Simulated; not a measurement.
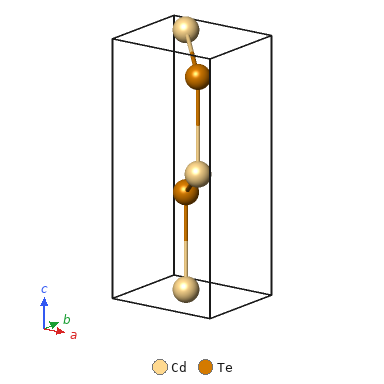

System: CdTe, space group P6_3mc (No. 186). The picture shows the conventional cell.

Structure:
```xyz
4
Lattice="4.6767 0.0000 0.0000 -2.3384 4.0502 0.0000 0.0000 0.0000 7.6655" Properties=species:S:1:pos:R:3 pbc="T T T"
Cd    0.0000    2.7001    0.0017
Cd    2.3384    1.3501    3.8344
Te    0.0000    2.7001    2.8729
Te    2.3384    1.3501    6.7056
```

One of the inputs:
```
crystal:
  lattice:
    - [4.63326698, 0.0, 0.0]
    - [-2.31663349, 4.01252691, 0.0]
    - [0.0, 0.0, 7.60243225]
  atoms:
    - { symbol: Cd, position: [0.33333333, 0.66666667, 0.00036456] }
    - { symbol: Cd, position: [0.66666667, 0.33333333, 0.50036456] }
    - { symbol: Te, position: [0.33333333, 0.66666667, 0.37463543] }
    - { symbol: Te, position: [0.66666667, 0.33333333, 0.87463543] }
basis:
  ecutwfc: 420
kpoints:
  mp_grid: { grid: [6, 6, 4] }
hamiltonian:
  xc: pbe
scf:
  occupations: { method: gaussian, width: 0.02 }
output:
  forces: true
  stress: true
  eigenvalues: true
  write_density: true
  write_potential: true
  elf: true
  volumetric_format: npy
relax:
  adjacent_minimum: "off"
  f_tol: 0.01
  max_steps: 80
  cell: { stress_tol: 0.05 }
```

Run as:
```bash
dft run input.yaml --threads 1 --pin off --max-ram 2560MiB --backend cpu --events-out ev --progress --plain --runs-dir out
```

Calculation: third-order Birch-Murnaghan fit to density functional energies at scaled volumes of the given relaxed cell, shape and atoms relaxed at each volume (as far as symmetry leaves them free); energies count from the fitted minimum; plane waves with PAW datasets, Γ-centred k mesh. Level: PBE, no spin polarisation.

wave cutoff 420 eV; k mesh 6×6×4; occupations Gaussian; smearing width 0.02 eV.

What does the calculation give for the energy above the minimum, pressure and gap on the k mesh against volume? The volume takes the values 31.943, 33.032, 34.121, 35.210, 36.299, 37.388, 38.477, 39.929 Å³/atom.

A third-order Birch–Murnaghan fit gives V0 = 36.28 Å³/atom, B0 = 34.9 GPa and B′ = 4.7. The energy above the minimum is 71.9 meV/atom at volume 31.943 Å³/atom and 33.4 meV/atom at 39.929 Å³/atom; the lowest computed point is at volume 36.299 Å³/atom (0.0 meV/atom), and no other minimum shows. The pressure falls from 6.01 GPa at volume 31.943 Å³/atom to −2.67 GPa at 39.929 Å³/atom, and changes sign near 36.3 Å³/atom. The gap on the k mesh stays open and runs from 1.009 eV at volume 31.943 Å³/atom to 0.334 eV at 39.929 Å³/atom.

```tsv
volume (Å³/atom)	energy above the minimum (meV/atom)	pressure (GPa)	gap on the k mesh (eV)
31.943	71.9	6.01	1.009
33.032	37.8	4.09	0.901
34.121	15.7	2.47	0.805
35.210	3.6	1.12	0.706
36.299	0.0	-0.02	0.613
37.388	3.5	-0.98	0.524
38.477	13.0	-1.79	0.440
39.929	33.4	-2.67	0.334
```

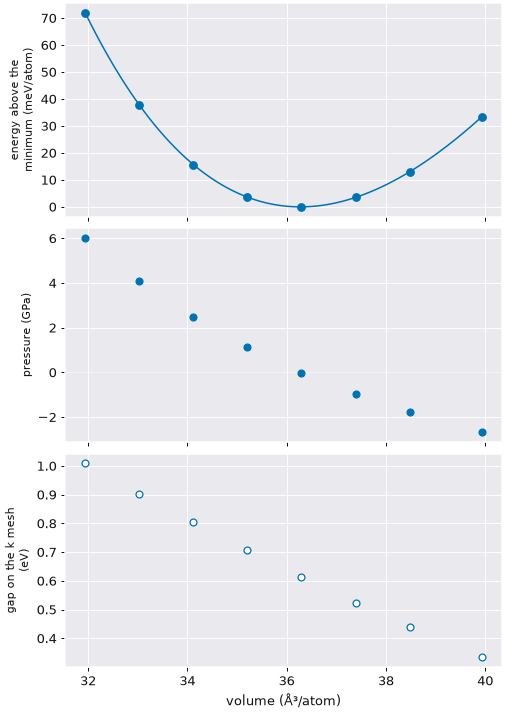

Caveats: a crossing between the sampled k points may be missed; coarse k mesh.

Wall times with 4 atoms in the input, where recorded: PBE fixed-volume relaxation (7 runs), 33 to 53 s each; PBE cell relaxation, 2.3 min. They ran on one thread of Intel Xeon at 2.5 GHz (Skylake/Cascade Lake). This isn't a like-for-like benchmark. The hosts were shared with other jobs. The program was a development build.
